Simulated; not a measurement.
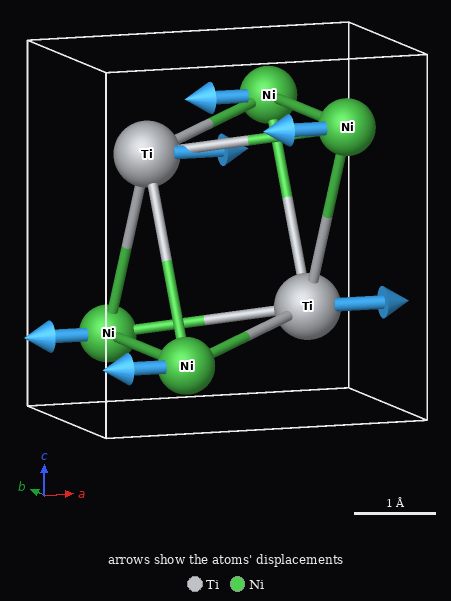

One vibrational mode of crystalline TiNi at the zone centre. The blue arrows are the displacements of the atoms (eigenvector over the root of the mass), of arbitrary overall length and sign. Style: ball-and-stick. Shown: the cell of the calculation, slightly off an axis.

Method: DFT PBE, scalar-relativistic, plane waves, PAW. Set-up: plane-wave cutoff 420 eV; k-point mesh 12 × 16 × 10; occupations fermi dirac; smearing width 0.15 eV; no spin polarisation.

The frequencies depend somewhat on the k-mesh and the smearing.

> What mode is this, and where does it lie in the spectrum?

This is the B₃u mode at 205 cm⁻¹, optical level 7 of 9, counted from below, infrared-active by symmetry. The Ti sublattice moves against the Ni sublattice, along a; the kinetic energy is shared as Ti 55 %, Ni 45 %. In this calculation the crystal has no gap, so free carriers would screen its infrared response.

Time and hardware: the PBE phonon run behind this needed 21 min (wall time) on one thread of Arm Neoverse V2, with a peak memory of 2 GiB. The host was shared, and the program was a development build.
